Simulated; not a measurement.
## Ta₂₆InN₂₇ (charge −1): single-point calculation (part 2 of 2)

Ta₂₆InN₂₇ (defect cell, 54 atoms in the cell, total charge −1); DFT PBE, scalar-relativistic, plane waves, PAW, spin-polarised; cutoff 420 eV, 3×3×2 k-mesh, Gaussian smearing of 0.05 eV, collinear spins. The structure derives from an entry of the Crystallography Open Database.

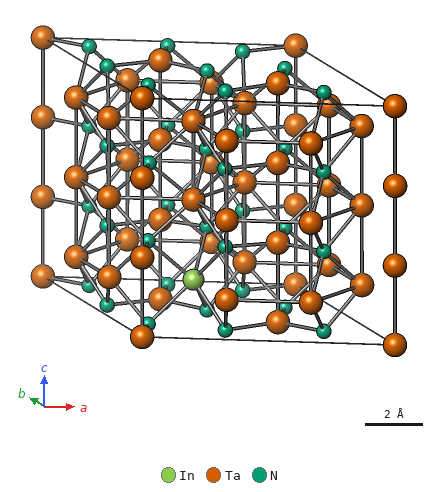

*The structure as given in the input (ball-and-stick view of the cell of the calculation, seen slightly off an axis). An atom can appear more than once, as a periodic image.*

Output, continued
```
--- Forces (eV/Å), atoms counted from 1 ---
  atom   1  In     0.01065389    -0.00997234    -0.00298771
  atom   2  Ta     0.00994698     0.00519717     0.07164002
  atom   3  Ta    -0.01012384     0.01508537    -0.07406373
  atom   4  Ta    -0.01411672    -0.01499426     0.00359830
  atom   5  Ta    -0.00685597    -0.01794742     0.07006530
  atom   6  Ta    -0.00796673     0.00809661    -0.07459758
  atom   7  Ta    -0.01232636    -0.01488560     0.00802803
  atom   8  Ta    -0.00039158    -0.00143293     0.05342781
  atom   9  Ta    -0.00935280    -0.01288616    -0.05539154
  atom  10  Ta    -0.01137176    -0.02129462    -0.00443361
  atom  11  Ta    -0.00209648     0.00840204     0.04212598
  atom  12  Ta     0.00419897     0.01577056    -0.05158075
  atom  13  Ta     0.02445339     0.00560890    -0.01455932
  atom  14  Ta    -0.01457569    -0.00671895     0.03275937
  atom  15  Ta    -0.00919895     0.01541562    -0.02701512
  atom  16  Ta    -0.01643603     0.02706444    -0.00815409
  atom  17  Ta    -0.00066054     0.00190560     0.04047983
  atom  18  Ta     0.00421950     0.00100477    -0.04377237
  atom  19  Ta     0.00854492    -0.02795158    -0.15309556
  atom  20  Ta     0.02409854    -0.03788328     0.14239164
  atom  21  Ta     0.01153945     0.02746541     0.00309924
  atom  22  Ta    -0.03976862     0.00705942    -0.13436845
  atom  23  Ta    -0.02918969     0.00753129     0.14712125
  atom  24  Ta     0.02717060    -0.02434054    -0.00205162
  atom  25  Ta     0.02507346     0.02677130    -0.15055244
  atom  26  Ta     0.02681951     0.01877986     0.14553765
  atom  27  Ta    -0.03379469    -0.00581563    -0.00525642
  atom  28  N      0.01486157    -0.01862295     0.05188259
  atom  29  N      0.03006337    -0.02370849    -0.03353120
  atom  30  N      0.01284939    -0.00705115    -0.00765825
  atom  31  N      0.00297091    -0.02942729     0.03549975
  atom  32  N      0.03623393    -0.02368179    -0.01925179
  atom  33  N      0.03204955     0.02603530    -0.01018961
  atom  34  N      0.00473058    -0.01075294     0.05656312
  atom  35  N      0.02396802    -0.00062821    -0.05064075
  atom  36  N     -0.02220234     0.01336175    -0.00064165
  atom  37  N     -0.02192441    -0.00133808     0.02568552
  atom  38  N     -0.03177901     0.00512933    -0.03949404
  atom  39  N      0.01807887    -0.05418967     0.00425964
  atom  40  N     -0.02578461    -0.00223263     0.05214476
  atom  41  N     -0.00699009    -0.00597642    -0.04761472
  atom  42  N      0.02916343     0.02780673    -0.01450415
  atom  43  N     -0.02873821    -0.00185581     0.04062381
  atom  44  N     -0.02039003    -0.00814287    -0.03537017
  atom  45  N     -0.01054016    -0.01938153    -0.00140424
  atom  46  N      0.01683911     0.04150632     0.05155028
  atom  47  N      0.02031066     0.01581725    -0.03309472
  atom  48  N     -0.04575893     0.00649576     0.01760109
  atom  49  N      0.00143792     0.01907815     0.05065311
  atom  50  N     -0.00127248     0.01429955    -0.06093373
  atom  51  N      0.00380320    -0.03146878     0.00555212
  atom  52  N      0.00701991     0.02221445     0.04765241
  atom  53  N      0.01205059     0.02700008    -0.04836256
  atom  54  N     -0.00953536     0.02467412     0.00462904
  max |Σ_I F_I| component: 8.17e-6 eV/Å
--- Band table (eV; the first three rows and the last of 20) ---
  k-point 0 ↑: bands = ["-49.7377", "-49.7232", "-49.7155", "-49.7151", "-49.7025", "-49.6923", "-49.6815", "-49.6686", "-49.6509", "-49.6501", ... 89 levels left out ..., "-15.6225", "-15.6224", "-15.1372", "-15.1370", "-15.1338", "1.2453", "2.6224", "2.6231", "2.6589", "2.6887", "2.7704", "2.7748", "2.8197", "2.8785", "3.1278", "3.1284", "3.2825", "3.2839", "3.3545", "3.3549", "3.4480", "3.4534", "3.4576", "3.4723", "3.4728", "3.4738", "3.4744", "3.4812", "3.5224",
      "3.5233", "3.8291", "3.8294", "3.9933", "4.4093", "4.4111", "4.9340", "4.9370", "10.1490", "10.7919", "11.2947", "11.2951", "11.3094", "11.4041", "11.4048", "11.4135", "11.4469", "11.4799", "11.4875", "11.5254", "11.5258", "11.5630", "11.5812", "11.5815", "11.7463", "11.7912", "11.7917", "11.8238", "11.8248", "12.0643", "12.0646", "12.1925", "12.1929", "12.4497", "12.6873", "12.6878", "12.7202", "12.7578", "12.7584", "12.7684",
      "12.8548", "12.8906", "12.8910", "12.9751", "13.0075", "13.0079", "13.0662", "13.1761", "13.1770", "13.4390", "13.4982", "13.4993", "13.6633", "13.6654", "13.6851", "13.6856", "13.8052", "13.8058", "13.8281", "13.8290", "14.1967", "14.1984", "14.4929", "14.4939", "14.5214", "14.5245", "14.5675", "14.5828", "14.5846", "14.6820", "14.6833", "14.6983", "14.7814", "14.7830", "14.8536", "14.8674", "14.8990", "14.8996", "14.9684", "15.0069",
      "15.0106", "15.1179", "15.2131", "15.2136", "15.3900", "15.5937", "15.5941", "15.6377", "15.6392", "15.8846", "15.8851", "16.2567", "17.0013", "17.0449", "17.0456", "17.2865", "17.2875", "17.3307", "17.3403", "17.3407", "17.6008", "17.6473", "17.6689", "17.6694", "17.6807", "17.6814", "17.7088", "17.7314", "17.8693", "17.8701", "18.2157", "18.2176", "18.3652", "18.9113", "18.9133", "19.8704", "19.8709", "20.3915", "20.3931", "20.8005",
      "20.8970", "20.8978", "21.1317", "21.1335", "21.1447", "21.2068", "21.2071", "21.2080", "21.2087", "21.2283", "21.2724", "21.2780", "21.2894", "21.2903", "21.3198", "21.3676", "21.3699", "21.4890", "21.5199", "21.6541", "21.6552", "21.7846", "21.7850", "21.8354", "21.8367", "21.8682", "21.8688", "21.8797", "21.9354", "21.9357", "21.9611", "21.9613", "22.1136", "22.1145", "22.1500", "22.3170", "22.3302", "22.3813", "22.3815", "22.4176",
      "22.4184", "22.5516", "22.6623", "22.6625", "22.6911", "22.7352", "22.7695", "22.7701", "22.7852", "22.8598", "22.8614"]
  k-point 1 ↑: bands = ["-49.7358", "-49.7205", "-49.7145", "-49.7141", "-49.7036", "-49.6994", "-49.6755", "-49.6730", "-49.6539", "-49.6538", ... 89 levels left out ..., "-15.3153", "-15.3151", "-15.2984", "-15.2967", "-15.2962", "1.7115", "1.7693", "2.6985", "2.7024", "2.8731", "2.8737", "2.9371", "2.9434", "2.9533", "2.9624", "2.9629", "2.9788", "3.1769", "3.1770", "3.3326", "3.3330", "3.4036", "3.4038", "3.5120", "3.5728", "3.5732", "3.6730", "3.6738", "3.6813",
      "3.6951", "3.7651", "3.7652", "3.9932", "4.3815", "4.3832", "4.9679", "4.9709", "10.2989", "10.9477", "11.0344", "11.2275", "11.3600", "11.3605", "11.4163", "11.4166", "11.4372", "11.4575", "11.4766", "11.4774", "11.4924", "11.5005", "11.5484", "11.5487", "11.6812", "11.6821", "11.7472", "11.8381", "11.8388", "12.1370", "12.2844", "12.3474", "12.3479", "12.3774", "12.3782", "12.5303", "12.5308", "12.6490", "12.6495", "12.8208",
      "12.8219", "12.8570", "12.8586", "13.2062", "13.2074", "13.2085", "13.4041", "13.4458", "13.5044", "13.5771", "13.6026", "13.6036", "13.6393", "13.6395", "13.7727", "13.7738", "13.8138", "13.8145", "13.9154", "13.9160", "13.9841", "14.1400", "14.1823", "14.1829", "14.2491", "14.2742", "14.4340", "14.4348", "14.4964", "14.4983", "14.6581", "14.6796", "14.7234", "14.7242", "14.7364", "14.7416", "14.7422", "14.9645", "14.9659", "15.0562",
      "15.0573", "15.2317", "15.2553", "15.3292", "15.3301", "15.5316", "15.5761", "15.8535", "15.8549", "16.7607", "16.7615", "16.7929", "16.7934", "16.8436", "16.8441", "17.0116", "17.0463", "17.2291", "17.2300", "17.2522", "17.2853", "17.5852", "17.5900", "17.6274", "17.6286", "17.6318", "17.6941", "17.6947", "17.9056", "17.9057", "18.1379", "18.1385", "18.3382", "18.3889", "18.3905", "18.8740", "19.5293", "20.6895", "20.6899", "20.7267",
      "20.7280", "20.9737", "21.0540", "21.0547", "21.0638", "21.0704", "21.0783", "21.0859", "21.0872", "21.1352", "21.1367", "21.1674", "21.1676", "21.4787", "21.4792", "21.4866", "21.5286", "21.5289", "21.5739", "21.5745", "21.6228", "21.7098", "21.7105", "21.8701", "21.8880", "21.8888", "21.9447", "21.9468", "22.0611", "22.1270", "22.1277", "22.2254", "22.2259", "22.3023", "22.3032", "22.3178", "22.4808", "22.4810", "22.5023", "22.6064",
      "22.6194", "22.6326", "22.6986", "22.6994", "22.7108", "22.7270", "22.8113", "22.8115", "22.9063", "22.9138", "22.9141"]
  k-point 2 ↑: bands = ["-49.7356", "-49.7284", "-49.7152", "-49.7108", "-49.7038", "-49.6920", "-49.6812", "-49.6691", "-49.6575", "-49.6500", ... 89 levels left out ..., "-15.6224", "-15.6217", "-15.1369", "-15.1364", "-15.1347", "1.4781", "2.0678", "2.3849", "2.7422", "2.7675", "2.7807", "2.9368", "2.9412", "3.0602", "3.0836", "3.1332", "3.1984", "3.2515", "3.3433", "3.3791", "3.4306", "3.4535", "3.4710", "3.4726", "3.4790", "3.4850", "3.4951", "3.4979", "3.5782",
      "3.6238", "3.6894", "3.8094", "4.0180", "4.3970", "4.4152", "4.9372", "4.9523", "10.3137", "10.6854", "10.8863", "11.0944", "11.1793", "11.1803", "11.1989", "11.2850", "11.3570", "11.3876", "11.4364", "11.5529", "11.6074", "11.7250", "11.7781", "11.7816", "11.9026", "11.9994", "12.0184", "12.0401", "12.0503", "12.1544", "12.1771", "12.2864", "12.3162", "12.3932", "12.4548", "12.4658", "12.5760", "12.6457", "12.7199", "12.7434",
      "12.8224", "12.8234", "12.9447", "12.9556", "13.0381", "13.0401", "13.2256", "13.2308", "13.3509", "13.3852", "13.5380", "13.6118", "13.6485", "13.7084", "13.7393", "13.7660", "13.7863", "13.7966", "13.8370", "13.8574", "13.9115", "14.0346", "14.0953", "14.1577", "14.3425", "14.4167", "14.5224", "14.5819", "14.5908", "14.7118", "14.7193", "14.7759", "14.8217", "14.8268", "14.8801", "14.9465", "15.0056", "15.0438", "15.0478", "15.1742",
      "15.1824", "15.2553", "15.3418", "15.3792", "15.4784", "15.6311", "15.6680", "15.7201", "15.7797", "15.8255", "15.8270", "16.0684", "16.6901", "16.8456", "16.9666", "17.0708", "17.1394", "17.2461", "17.2686", "17.3034", "17.3212", "17.4018", "17.4752", "17.5290", "17.7369", "17.7510", "17.8442", "17.9035", "18.1186", "18.4516", "18.5444", "18.6507", "18.8101", "18.9677", "19.5468", "19.5847", "20.0108", "20.4429", "20.4933", "20.5606",
      "20.6524", "20.6836", "20.6845", "20.7449", "20.7471", "20.7621", "20.8468", "20.8842", "20.8924", "20.9032", "20.9788", "21.0673", "21.1143", "21.1499", "21.2391", "21.3865", "21.5043", "21.5960", "21.6262", "21.6446", "21.6947", "21.7362", "21.7500", "21.8019", "21.8459", "21.9001", "21.9569", "22.0062", "22.0072", "22.0658", "22.0976", "22.1251", "22.1510", "22.1920", "22.2187", "22.2905", "22.3503", "22.3669", "22.4917", "22.5250",
      "22.5907", "22.6059", "22.6618", "22.6738", "22.7133", "22.7397", "22.8243", "22.8488", "22.8887", "22.9388", "22.9847"]
  k-point 9 ↓: bands = ["-49.7337", "-49.7261", "-49.7145", "-49.7085", "-49.7033", "-49.7013", "-49.6751", "-49.6733", "-49.6604", "-49.6522", ... 89 levels left out ..., "-15.3150", "-15.3148", "-15.2973", "-15.2964", "-15.2960", "1.9123", "1.9624", "2.4120", "2.4531", "2.6621", "2.7361", "2.7817", "2.8211", "2.9378", "2.9939", "3.1365", "3.1861", "3.2021", "3.3037", "3.3847", "3.4015", "3.4624", "3.4704", "3.5516", "3.5915", "3.6083", "3.6200", "3.6379", "3.6799",
      "3.6800", "3.7340", "3.7728", "4.0104", "4.3888", "4.3969", "4.9629", "4.9740", "10.3185", "10.7791", "10.9365", "10.9829", "11.0407", "11.1284", "11.2556", "11.3003", "11.3257", "11.3444", "11.3695", "11.6895", "11.7260", "11.7718", "11.8042", "11.8477", "11.8593", "11.9089", "11.9096", "11.9596", "12.0277", "12.0683", "12.1933", "12.2052", "12.2892", "12.3073", "12.4059", "12.4441", "12.5094", "12.5895", "12.7361", "12.7955",
      "12.8561", "13.0823", "13.1765", "13.2038", "13.2898", "13.3034", "13.3722", "13.4118", "13.4489", "13.5135", "13.5160", "13.5596", "13.6070", "13.6472", "13.6921", "13.7553", "13.7755", "13.7972", "13.7984", "13.8359", "13.8481", "13.8888", "13.9355", "14.0446", "14.0516", "14.1977", "14.2825", "14.3637", "14.5058", "14.5283", "14.6217", "14.6675", "14.7526", "14.7882", "14.7960", "15.0140", "15.0838", "15.1503", "15.1958", "15.1978",
      "15.2454", "15.3064", "15.3809", "15.3834", "15.4405", "15.5179", "15.6086", "15.8115", "15.9731", "16.4243", "16.5568", "16.6936", "16.7747", "16.7970", "16.8290", "16.8817", "17.0060", "17.0617", "17.1254", "17.3695", "17.4022", "17.4998", "17.5767", "17.6066", "17.6871", "17.6884", "17.7554", "17.8121", "17.9137", "17.9458", "18.0447", "18.0881", "18.4834", "18.6214", "18.7973", "19.5349", "19.7200", "20.1663", "20.4029", "20.4135",
      "20.5276", "20.5333", "20.6463", "20.7476", "20.7902", "20.7954", "20.8514", "20.9774", "20.9925", "21.0626", "21.1597", "21.2036", "21.2649", "21.3445", "21.3996", "21.4043", "21.4698", "21.5163", "21.5576", "21.5836", "21.5908", "21.6254", "21.6783", "21.7228", "21.7957", "21.8369", "21.8805", "21.9567", "22.0163", "22.0221", "22.1125", "22.1230", "22.2078", "22.2422", "22.3648", "22.3822", "22.4141", "22.5327", "22.5919", "22.5956",
      "22.6974", "22.7314", "22.7710", "22.8157", "22.8795", "22.9101", "22.9448", "22.9535", "22.9606", "23.0175", "23.0530"]
--- Löwdin populations: 54 sites ---
  site symbol       q [e]    m [muB]
     0     In     12.3892    -0.0000
     1     Ta     12.1365    -0.0000
     2     Ta     12.1366    -0.0000
     3     Ta     12.1733    -0.0000
     4     Ta     12.1780     0.0000
     5     Ta     12.1779     0.0000
     6     Ta     12.1565    -0.0000
     7     Ta     12.1757    -0.0000
     8     Ta     12.1757     0.0000
     9     Ta     12.1516    -0.0000
    10     Ta     12.1569    -0.0000
    11     Ta     12.1571    -0.0000
    12     Ta     12.1518    -0.0000
    13     Ta     12.1572    -0.0000
    14     Ta     12.1566    -0.0000
    15     Ta     12.1519    -0.0000
    16     Ta     12.1572    -0.0000
    17     Ta     12.1568    -0.0000
    18     Ta     12.3929    -0.0000
    19     Ta     12.3931     0.0000
    20     Ta     12.4077    -0.0000
    21     Ta     12.3931     0.0000
    22     Ta     12.3928    -0.0000
    23     Ta     12.4076    -0.0000
    24     Ta     12.3931    -0.0000
    25     Ta     12.3929     0.0000
    26     Ta     12.4076    -0.0000
    27      N      5.6885     0.0000
    28      N      5.6886     0.0000
    29      N      5.6943     0.0000
    30      N      5.7221     0.0000
    31      N      5.7219     0.0000
    32      N      5.6861     0.0000
    33      N      5.6869     0.0000
    34      N      5.6869     0.0000
    35      N      5.6874     0.0000
    36      N      5.7219     0.0000
    37      N      5.7219     0.0000
    38      N      5.6860     0.0000
    39      N      5.6870     0.0000
    40      N      5.6869     0.0000
    41      N      5.6874     0.0000
    42      N      5.6885     0.0000
    43      N      5.6886     0.0000
    44      N      5.6943     0.0000
    45      N      5.7216     0.0000
    46      N      5.7218     0.0000
    47      N      5.6860     0.0000
    48      N      5.6870     0.0000
    49      N      5.6871     0.0000
    50      N      5.6875     0.0000
    51      N      5.6886     0.0000
    52      N      5.6886     0.0000
    53      N      5.6943     0.0000
  spilling = 0.005206 (of n_electrons = 487.000000)
--- Bader charges: 54 sites ---
  site symbol  charge [e]  shift [e]    m [muB]
     0     In      1.5156     0.0008     0.0000
     1     Ta      1.8749     0.0001     0.0000
     2     Ta      1.8746     0.0001     0.0000
     3     Ta      1.8114     0.0000     0.0000
     4     Ta      1.8094     0.0002     0.0000
     5     Ta      1.8098     0.0002     0.0000
     6     Ta      1.8437     0.0001     0.0000
     7     Ta      1.8272     0.0001     0.0000
     8     Ta      1.8274     0.0001     0.0000
     9     Ta      1.8186     0.0002     0.0000
    10     Ta      1.8629     0.0005     0.0000
    11     Ta      1.8621     0.0005     0.0000
    12     Ta      1.8180     0.0002     0.0000
    13     Ta      1.8617     0.0005     0.0000
    14     Ta      1.8639     0.0005     0.0000
    15     Ta      1.8176     0.0002     0.0000
    16     Ta      1.8622     0.0005     0.0000
    17     Ta      1.8629     0.0005     0.0000
    18     Ta      1.2541     0.0028     0.0000
    19     Ta      1.2538     0.0028     0.0000
    20     Ta      1.2302     0.0027     0.0000
    21     Ta      1.2532     0.0028     0.0000
    22     Ta      1.2539     0.0028     0.0000
    23     Ta      1.2311     0.0027     0.0000
    24     Ta      1.2531     0.0027     0.0000
    25     Ta      1.2537     0.0028     0.0000
    26     Ta      1.2312     0.0027     0.0000
    27      N     -1.6738     0.0009     0.0000
    28      N     -1.6735     0.0008     0.0000
    29      N     -1.6755     0.0009     0.0000
    30      N     -1.6520     0.0011     0.0000
    31      N     -1.6519     0.0011     0.0000
    32      N     -1.6717     0.0010     0.0000
    33      N     -1.6697     0.0010     0.0000
    34      N     -1.6696     0.0010     0.0000
    35      N     -1.6751     0.0011     0.0000
    36      N     -1.6519     0.0011     0.0000
    37      N     -1.6520     0.0011     0.0000
    38      N     -1.6718     0.0010     0.0000
    39      N     -1.6697     0.0010     0.0000
    40      N     -1.6697     0.0010     0.0000
    41      N     -1.6752     0.0011     0.0000
    42      N     -1.6736     0.0008     0.0000
    43      N     -1.6737     0.0008     0.0000
    44      N     -1.6754     0.0009     0.0000
    45      N     -1.6518     0.0011     0.0000
    46      N     -1.6520     0.0011     0.0000
    47      N     -1.6718     0.0010     0.0000
    48      N     -1.6696     0.0010     0.0000
    49      N     -1.6696     0.0010     0.0000
    50      N     -1.6750     0.0011     0.0000
    51      N     -1.6736     0.0008     0.0000
    52      N     -1.6737     0.0008     0.0000
    53      N     -1.6754     0.0009     0.0000
  estimated error of the sums over rays = 9.9e-4 e
```

Summary

```tsv
quantity	value
outcome	converged
electrons treated	487
free energy	−274242.6326 eV
Fermi energy	19.556 eV
gap on the k-point mesh	none (metallic)
net moment of the cell	0.00 μB
integrated absolute moment	0.00 μB
largest force (length of the vector)	0.156 eV/Å
hardware	8 threads of Arm Neoverse V2, 24 GiB of memory available, shared host
wall time	4.5 min (CPU time 34 min)
peak memory	7.5 GiB
```

Remarks

The program warns: starting moments were lost or changed. The cell is charged and computed with a neutralising background, so its energy and pressure depend on the cell and aren't those of a real crystal. Spin–orbit coupling is left out, which matters for Ta.
